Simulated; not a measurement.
# Single-point calculation of TaN

System: TaN (6 atoms in the cell).
Method: DFT, PBEsol, plane waves, PAW, Ueff = 3 eV on Ta d, spin-polarised.

The structure derives from an entry of the Crystallography Open Database. Figures and captions count atoms from 1; the log counts them from 0 in places.

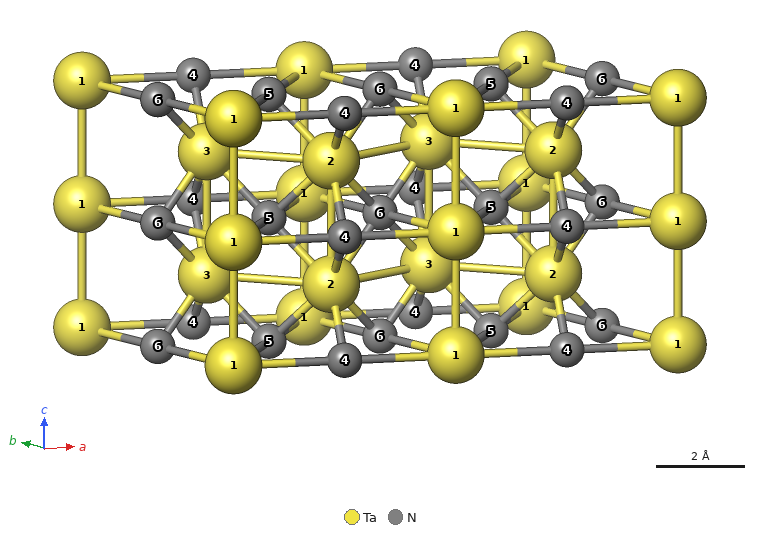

Figure 1. The structure (ball-and-stick view of the cell of the calculation, set on other vectors, repeated 2 × 1 × 2, seen at an oblique angle; atoms are numbered from 1 in the order of the input). An atom can appear more than once, as a periodic image.

Results in brief:

- outcome: converged
- space group (tolerance 0.01 Å): P6/mmm (191)
- electrons treated: 54
- free energy: −30549.9084 eV
- Fermi energy: 19.644 eV
- gap on the k-point mesh: none (metallic)
- net moment of the cell: 0.00 μB
- integrated absolute moment: 0.00 μB
- pressure: 2.52 GPa
- largest force (length of the vector): 0.006 eV/Å
- hardware: 4 threads of Intel Xeon (Granite Rapids), 32 GiB of memory available, shared host
- wall time: 37 s (CPU time 2.3 min)
- peak memory: 1.2 GiB

Notes:

Settings noted for this run: magnetization set to {"spin_polarized": true}; hamiltonian.hubbard set to {"sites": [{"species": "Ta", "l": "d", "u_eff": 3.0}], "double_counting": "fll"}; scf.n_extra_bands set to 2. Warnings of the run: starting moments were lost or changed; the k-point mesh lowers the symmetry that the run can use. Spin–orbit coupling is left out, which matters for Ta.

Input:
```yaml
crystal:
  lattice:
    - [2.9035873959, 0.0, 0.0]
    - [0.0, 9.0154793236, 0.0]
    - [0.0, 4.5077396618, 2.6025447072]
  atoms:
    - { symbol: Ta, position: [0.0, 0.0, 0.0], spin: 1.0 }
    - { symbol: Ta, position: [0.5, 0.6666666667, 0.0], spin: -0.5 }
    - { symbol: Ta, position: [0.5, 0.3333333333, 0.0], spin: -0.5 }
    - { symbol: "N", position: [0.0, 0.5, 0.5], spin: -1.0 }
    - { symbol: "N", position: [0.0, 0.5, 0.0], spin: 0.5 }
    - { symbol: "N", position: [0.0, 0.0, 0.5], spin: 0.5 }
basis:
  ecutwfc: 420
kpoints:
  mp_grid: { grid: [12, 4, 13] }
hamiltonian:
  xc: pbesol
  hubbard: { sites: [{ species: Ta, l: d, u_eff: 3.0 }], double_counting: fll }
scf:
  occupations: { method: gaussian, width: 0.1 }
  n_extra_bands: 2
output:
  forces: true
  eigenvalues: true
  stress: true
magnetization:
  spin_polarized: true
```

Launch command:
```bash
dft run input.yaml --threads 4 --pin off --max-ram 10240MiB --backend cpu --events-out ev --progress --plain --runs-dir out
```

Log:
```
Warning: crystal.symmetry: narrowed to the stabiliser of the k-point mesh — unitary ops 8 → 4; excluded 4 operations that carry a point of the 12×4×13 mesh (shift [0, 0, 0]) off the mesh (the run samples exactly the mesh kpoints.mp_grid names, as under crystal.symmetry.detect: false, and its converged state has the mesh's symmetry, not the crystal's; ε∞, the Born charges and the force constants of a linear response (`dielectric:` by the response, `phonons.method: dfpt`) are averaged over those of the crystal's operations that the state keeps within a tolerance, where `mesh_tensors`, `unaveraged_element` or `gamma_mean_max_change_ev_ang2` stands beside them; a row that `dielectric.field_direction` solves alone is averaged likewise, with nothing beside; a Γ-centred mesh of equal divisions is mapped onto itself by every operation and keeps the whole group, as does a half-shifted one under kpoints.further_shifts: images)
Ta: projections on atomic orbitals take those of the free atom [Kr 4d10 4f14] 5s2 5p6 5d3 6s2, of charge +0.00 (hamiltonian.pseudopotentials.projection_atoms); the dataset's partial waves leave at most 6.0e-5 of an orbital's norm unspanned inside its sphere
N: projections on atomic orbitals take those of the free atom [He] 2s2 2p3, of charge +0.00 (hamiltonian.pseudopotentials.projection_atoms); the dataset's partial waves leave at most 9.3e-9 of an orbital's norm unspanned inside its sphere
scf.n_extra_bands = 2 over 27 filled bands (N_el = 54.0): the run solves 29 bands
Engine: dft, x86_64-unknown-linux-gnu
Pseudopotentials: kind: paw
Pseudopotential: Ta, paw, valence charge 13, recommended cutoff 420 eV (normal), Ta.paw
Pseudopotential: N, paw, valence charge 5, recommended cutoff 420 eV (normal), N.paw
Functional definition: PBEsol
  exchange = pbesol_x
  correlation = pbesol_c
Crystal: 6 atoms, lattice volume = 68.127 Å³
Basis set: ecut = 420 eV, 1287 PW (Γ), exchange–correlation on 40×128×72 points (8 copies of the dense FFT grid, shifted against one another)
Bands: 29, of which v1, the nominal top of the filled ones, is band 27 counted from 1 (26 counted from 0)
Symmetry: 4 space group operations
k-points: 189 of 624
Non-local potential: Ta, projectors of the file, l = 0: 3, l = 1: 2, l = 2: 2, l = 3: 1
Non-local potential: N, projectors of the file, l = 0: 2, l = 1: 2, l = 2: 1
PAW form: soft (Blöchl's): semilocal exchange-correlation on the pseudo side does not see the compensation charge
PAW frozen core: Ta, regenerated for the run's functional, and the local potential with it (the file was generated under x = pbe(κ = 0.804, μ = 0.2195149727645171), c = pbe(β = 0.06672455060314922))
PAW frozen core: N, regenerated for the run's functional, and the local potential with it (the file was generated under x = pbe(κ = 0.804, μ = 0.2195149727645171), c = pbe(β = 0.06672455060314922))
PAW one-centre angular grid: Ta, 590 points (default); XC on 64 Gauss nodes
PAW one-centre angular grid: N, 110 points (default); XC on 64 Gauss nodes
Initial density: superposition of atomic densities (chi_scale 0.1, normalization cell, long waves kept (reshape's long-wave potential 0.02 eV rms))
Starting moments: Σ|m| = 4 μB on 6 of 6 sites
Initial wavefunctions: pseudopotential atomic-orbital guess
Functional: x = pbesol(κ = 0.804, μ = 0.12345679012345678), c = pbesol(β = 0.046)
SCF iter   1: F=—  HF=-30550.301865 eV  |F-HF|=—  |Δ(HF+E_count)|=         —  Δρ=5.85e-2 (↑5.14e-2 ↓5.85e-2)  dr2=5.39e0  dr2_m=8.36e-1  M=0.297 μB ∫|m|=1.060 μB  β_m=0.30  ethr=3.10e-3  ⟨swp⟩=5.0  Hψ=44465  notcnv=0
preconditioner: auto → Kerker (q_TF=auto, 2.625 Å⁻¹)  [metal: Δε(μ)=0.005 eV  Ē_g=8.832 eV  σ=0.100 eV  W_gap=0.03  n_scr=26 (ndim 8)  ℏωp=24.6 eV  f_vac=0.000  D(μ)=1.65/eV (n_scr^D=6)]
spin=Collinear: Kerker preconditioning applied to the charge; magnetization (m = ρ↑ − ρ↓) channel mixes plain (no charge-response kernel on spin).
SCF iter   2: F=—  HF=-30549.884720 eV  |F-HF|=—  |Δ(HF+E_count)|=   4.17e-1  Δρ=4.05e-2 (↑3.59e-2 ↓4.05e-2)  dr2=2.23e0  dr2_m=4.71e-1  M=0.222 μB ∫|m|=0.890 μB  β_m=0.30  ethr=3.10e-3  ⟨swp⟩=2.1  Hψ=19452  notcnv=0
SCF iter   3: F=—  HF=-30549.663593 eV  |F-HF|=—  |Δ(HF+E_count)|=   2.21e-1  Δρ=2.45e-2 (↑2.45e-2 ↓2.37e-2)  dr2=3.26e-1  dr2_m=2.70e-1  M=0.133 μB ∫|m|=0.761 μB  β_m=0.30  ethr=3.10e-3  ⟨swp⟩=2.8  Hψ=18825  notcnv=0
SCF iter   4: F=—  HF=-30549.735524 eV  |F-HF|=—  |Δ(HF+E_count)|=   7.19e-2  Δρ=1.70e-2 (↑1.70e-2 ↓1.58e-2)  dr2=4.66e-2  dr2_m=1.58e-1  M=0.107 μB ∫|m|=0.640 μB  β_m=0.30  ethr=6.04e-4  ⟨swp⟩=2.3  Hψ=17314  notcnv=0
SCF iter   5: F=—  HF=-30549.798682 eV  |F-HF|=—  |Δ(HF+E_count)|=   6.32e-2  Δρ=1.30e-2 (↑1.30e-2 ↓1.18e-2)  dr2=1.64e-2  dr2_m=9.28e-2  M=0.088 μB ∫|m|=0.544 μB  β_m=0.30  ethr=8.63e-5  ⟨swp⟩=2.0  Hψ=18876  notcnv=0
SCF iter   6: F=—  HF=-30549.838167 eV  |F-HF|=—  |Δ(HF+E_count)|=   3.95e-2  Δρ=9.61e-3 (↑9.30e-3 ↓9.61e-3)  dr2=1.43e-3  dr2_m=5.56e-2  M=0.081 μB ∫|m|=0.463 μB  β_m=0.30  ethr=3.04e-5  ⟨swp⟩=2.1  Hψ=16078  notcnv=0
SCF iter   7: F=—  HF=-30549.863095 eV  |F-HF|=—  |Δ(HF+E_count)|=   2.49e-2  Δρ=7.41e-3 (↑7.37e-3 ↓7.41e-3)  dr2=6.65e-4  dr2_m=3.39e-2  M=0.069 μB ∫|m|=0.394 μB  β_m=0.30  ethr=2.65e-6  ⟨swp⟩=2.1  Hψ=16967  notcnv=0
Mixer restart at iter 7: flushing history
spin-set hold released at iteration 7 (site moments contracting): the magnetisation degrees of freedom join the quasi-Newton model from the next iteration; the mixer history was flushed
SCF iter   8: F=—  HF=-30549.878521 eV  |F-HF|=—  |Δ(HF+E_count)|=   1.54e-2  Δρ=5.84e-3 (↑5.84e-3 ↓5.79e-3)  dr2=5.65e-4  dr2_m=2.10e-2  M=0.060 μB ∫|m|=0.336 μB  β_m=0.60  ethr=1.23e-6  ⟨swp⟩=2.2  Hψ=16830  notcnv=0
SCF iter   9: F=—  HF=-30549.905726 eV  |F-HF|=—  |Δ(HF+E_count)|=   2.72e-2  Δρ=1.06e-3 (↑1.06e-3 ↓1.02e-3)  dr2=9.00e-5  dr2_m=6.53e-4  M=0.025 μB ∫|m|=0.115 μB  β_m=0.82  ethr=1.05e-6  ⟨swp⟩=3.5  Hψ=26248  notcnv=0
SCF iter  10: F=—  HF=-30549.907984 eV  |F-HF|=—  |Δ(HF+E_count)|=   2.26e-3  Δρ=4.26e-4 (↑3.59e-4 ↓4.26e-4)  dr2=6.40e-5  dr2_m=8.20e-5  M=0.010 μB ∫|m|=0.044 μB  β_m=0.91  ethr=1.67e-7  ⟨swp⟩=3.1  Hψ=26146  notcnv=0
SCF iter  11: F=—  HF=-30549.908347 eV  |F-HF|=—  |Δ(HF+E_count)|=   3.63e-4  Δρ=1.91e-4 (↑1.91e-4 ↓1.48e-4)  dr2=2.66e-5  dr2_m=1.25e-5  M=0.004 μB ∫|m|=0.015 μB  β_m=0.96  ethr=1.19e-7  ⟨swp⟩=3.2  Hψ=24145  notcnv=0
SCF iter  12: F=—  HF=-30549.908395 eV  |F-HF|=—  |Δ(HF+E_count)|=   4.81e-5  Δρ=6.95e-5 (↑6.95e-5 ↓5.65e-5)  dr2=4.15e-6  dr2_m=1.48e-6  M=0.001 μB ∫|m|=0.004 μB  β_m=0.98  ethr=4.93e-8  ⟨swp⟩=2.9  Hψ=22672  notcnv=0
SCF iter  13: F=—  HF=-30549.908400 eV  |F-HF|=—  |Δ(HF+E_count)|=   4.38e-6  Δρ=1.88e-5 (↑1.46e-5 ↓1.88e-5)  dr2=2.83e-7  dr2_m=1.27e-7  M=0.000 μB ∫|m|=0.001 μB  β_m=0.99  ethr=7.69e-9  ⟨swp⟩=2.1  Hψ=17711  notcnv=0
iter 14 did not close the SCF: its close was put off for a magnetic moment that had not settled (scf_convergence_deferred on its scf_iter line)
SCF iter  14: F=-30549.908400 eV  HF=-30549.908400 eV  |F-HF|=2.80e-8  |Δ(HF+E_count)|=   5.74e-7  Δρ=7.18e-6 (↑5.90e-6 ↓7.18e-6)  dr2=3.44e-8  dr2_m=2.32e-8  M=0.000 μB ∫|m|=0.001 μB  β_m=0.99  ethr=1.85e-10  ⟨swp⟩=8.5  Hψ=49116  notcnv=0
iter 15 did not close the SCF: its close was put off for a magnetic moment that had not settled (scf_convergence_deferred on its scf_iter line)
SCF iter  15: F=-30549.908400 eV  HF=-30549.908400 eV  |F-HF|=1.38e-10  |Δ(HF+E_count)|=   1.05e-7  Δρ=2.51e-6 (↑1.60e-6 ↓2.51e-6)  dr2=5.76e-9  dr2_m=2.12e-9  M=0.000 μB ∫|m|=0.000 μB  β_m=1.00  ethr=6.37e-11  ⟨swp⟩=2.6  Hψ=39415  notcnv=0
iter 16 did not close the SCF: its close was put off for a magnetic moment that had not settled (scf_convergence_deferred on its scf_iter line)
SCF iter  16: F=-30549.908400 eV  HF=-30549.908400 eV  |F-HF|=1.60e-10  |Δ(HF+E_count)|=   7.70e-9  Δρ=7.33e-7 (↑7.33e-7 ↓6.34e-7)  dr2=5.61e-10  dr2_m=1.54e-10  M=-0.000 μB ∫|m|=0.000 μB  β_m=1.00  ethr=1.07e-11  ⟨swp⟩=1.8  Hψ=32411  notcnv=0
SCF iter  17: F=-30549.908400 eV  HF=-30549.908400 eV  |F-HF|=2.22e-10  |Δ(HF+E_count)|=  4.62e-10  Δρ=3.76e-7 (↑3.76e-7 ↓3.48e-7)  dr2=2.96e-10  dr2_m=1.34e-11  M=-0.000 μB ∫|m|=0.000 μB  ethr=1.04e-12  ⟨swp⟩=1.0  Hψ=30791  notcnv=0
SCF 1 converged in 17 iterations: F = -30549.908400 eV  dr2 = 2.96e-10
  greatest PAW one-centre occupation: 1.000 electrons in one spin orbital (limit 2), on the Ta atom at site 2 (counted from 0), in its partial waves of l = 0
```

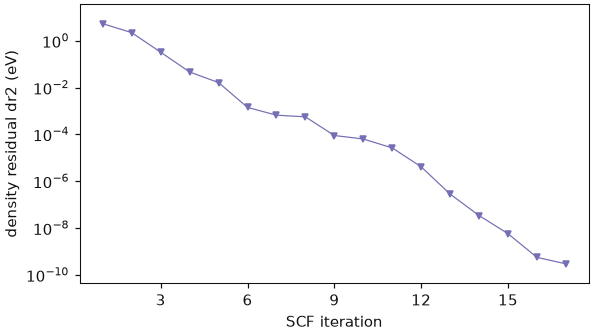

Figure 2. Convergence of the self-consistent field: density residual dr2 against the SCF iteration. The residual falls at every step.

```
WARN: the starting moments were not kept: the SCF closed with an absolute magnetisation of 1.0e-5 μB, where they sum to 4 μB in size (6 sites). That is at most 0.1 of that sum. Measured as dr2_m measures the in/out step, that magnetisation stands 1.1e-11 eV from none, at or under the dr2_threshold of 1.0e-7 eV: it is no larger than a step whose dr2_m would equal this threshold. The system may hold no moment; this SCF shows only that its start led to no more than that. To try another start: raise the starting moments (crystal.atoms[].spin, magnetization.per_species, magnetization.initial_magnetization, or on a non-collinear deck that types none of these the spinor_matrix: blocks that start its atoms; where the total moment is fixed, keep their sum and leave initial_magnetization as it is; typed ones take the place of any that the run laid by itself, positive ones on a crystal's lanthanoids without a Hubbard term where scf.initial_density.shell_occupations: [] is typed) or, if the notice of its spin-set hold's release reads "site moments contracting" or "site moments show no strong build", lengthen the hold (scf.mixing.spin_hold: { on: { confirm: 4 } }). Each may lead to a state that holds a moment. A second SCF, from the converged charge density, with the starting moments and any scf.initial_density.shell_occupations laid on it anew, would have followed, and was not run: the deck does not ask for one (magnetization.retry_lost_moments is false, the default). To let it run, set magnetization.retry_lost_moments: true and run the deck again, where that key's refused combinations let it; where memory then withholds it, that run's warning says so.
SCF converged after 17 iterations
Magnetization: -0.0000 μB (27.0000 up, 27.0000 down)
Absolute magnetization: 0.0000 μB (∫|ρ↑−ρ↓|, with the PAW one-centre terms)
Spin contamination: 0.0000 ħ² per cell (⟨S²⟩ above its minimum at these occupations)
Per-site moments (μB) at R_I (Å): [(-9.977423402885249e-7, 1.0735496917128793), (-5.272363583524009e-7, 0.8618635714089817), (-5.272363584552645e-7, 0.8618635714089816), (1.0109317870574764e-6, 0.8618635714089816), (1.002838713932711e-6, 0.8618635714743647), (1.3613351623304005e-6, 0.8618635714743649)]
Free energy (F): -30549.908400 eV
Harris-Foulkes:  -30549.908400 eV  (|F-HF|=2.22e-10)
Internal energy: -30549.904294 eV  (E = F + TS)
E sigma→0 (E₀):  -30549.906347 eV
Entropy (-TS):   -0.004106 eV (-0.684 meV/atom)
Fermi energy:    19.643535 eV
--- Per-component energies (eV) ---
  E_band       = -223.439472
  E_kinetic    = 1496.987892
  E_local      = -2081.471215  (includes V_loc(G=0)·N_el)
  E_nonlocal   = 188.266563
  E_hartree    = 708.165021
  E_xc         = -832.636036
  E_vxc        = -843.600765  (∫ρ·V_xc dr)
  E_hubbard    = 10.276463  (on-site DFT+U / exact-exchange correction)
  E_vhub       = 4.107382  (the Hubbard potential's part of the band-sum identity)
  E_paw        = -25185.677263  (= ΣΔE_a)
  E_vpaw       = -404.060336  (= ΣTr[D̂ρ^β])
  E_aug_tail   = 0.000874  (compensation charges beyond the density's cutoff)
  E_ewald      = -4854.541827
  E_core_change = 0.725236  (= ΣΔE_core)
  E_smearing   = -0.004106  (= −TS)
  E_closure    = -0.000000  (closes the sum)
  Σ components = -30549.908400   (vs F -30549.908400, Δ=0.00e0)
--- Forces (eV/Å), atoms counted from 1 ---
  atom   1  Ta     0.00000000     0.00000000     0.00000000
  atom   2  Ta     0.00000000     0.00249618     0.00553263
  atom   3  Ta     0.00000000    -0.00249618    -0.00553263
  atom   4  N      0.00000000     0.00000000     0.00000000
  atom   5  N      0.00000000     0.00000000     0.00000000
  atom   6  N      0.00000000     0.00000000     0.00000000
  max |Σ_I F_I| component: 0.00e0 eV/Å
--- Stress (GPa, compression-positive) ---
        2.665166       0.000000       0.000000
        0.000000       2.377048       0.110742
        0.000000       0.110742       2.518367
  P = ⅓ Tr σ = 2.5202 GPa (25.202 kbar)
--- Band table (eV; the first three rows and the last of 378) ---
  k-point 0 ↑: bands = ["-49.9559", "-49.9078", "-49.5801", "-16.8457", "-16.8455", "-16.4726", "-16.4721", "-16.2368", "-16.1526", "-16.1517", "-16.1040", "-15.2639", "1.1354", "4.4864", "4.4885", "9.2445", "12.3884", "12.3888", "13.5128", "13.5138", "13.9513", "16.3832", "16.5300", "16.5317", "17.0315", "17.4408", "18.5898", "18.5937", "20.5094"]
  k-point 1 ↑: bands = ["-49.9537", "-49.9084", "-49.5796", "-16.8599", "-16.8411", "-16.4607", "-16.4539", "-16.2316", "-16.1738", "-16.1563", "-16.1091", "-15.2642", "1.2430", "4.2755", "4.4921", "9.5260", "12.0534", "12.4522", "13.5001", "13.5772", "14.1689", "15.9421", "16.1835", "16.2604", "16.5303", "17.8254", "18.7728", "19.4720", "20.6214"]
  k-point 2 ↑: bands = ["-49.9475", "-49.9110", "-49.5785", "-16.8861", "-16.8206", "-16.4641", "-16.4115", "-16.2172", "-16.2097", "-16.1669", "-16.1230", "-15.2650", "1.5450", "3.7765", "4.4944", "10.2218", "11.4782", "12.6411", "13.4738", "13.7636", "14.1514", "15.0553", "15.6590", "15.7055", "16.5394", "18.0701", "19.2159", "20.2999", "20.7429"]
  k-point 188 ↓: bands = ["-49.8900", "-49.8755", "-49.5390", "-17.1209", "-17.0225", "-16.7215", "-16.6041", "-16.3944", "-16.2560", "-16.1585", "-16.1415", "-15.9001", "3.5102", "3.6141", "3.9895", "11.0384", "12.0530", "12.1832", "12.2707", "12.9846", "13.2981", "14.6962", "15.2100", "16.2650", "16.3813", "17.3908", "18.3891", "20.8407", "21.2037"]
Occupation matrices written to [file]
```

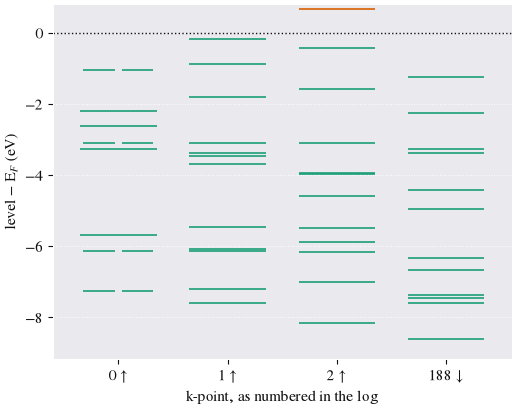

Figure 3. Kohn–Sham levels near the Fermi level (dotted) at the few k-points that the log prints; levels within 0.02 eV of each other stand side by side. The system is metallic on the full mesh.
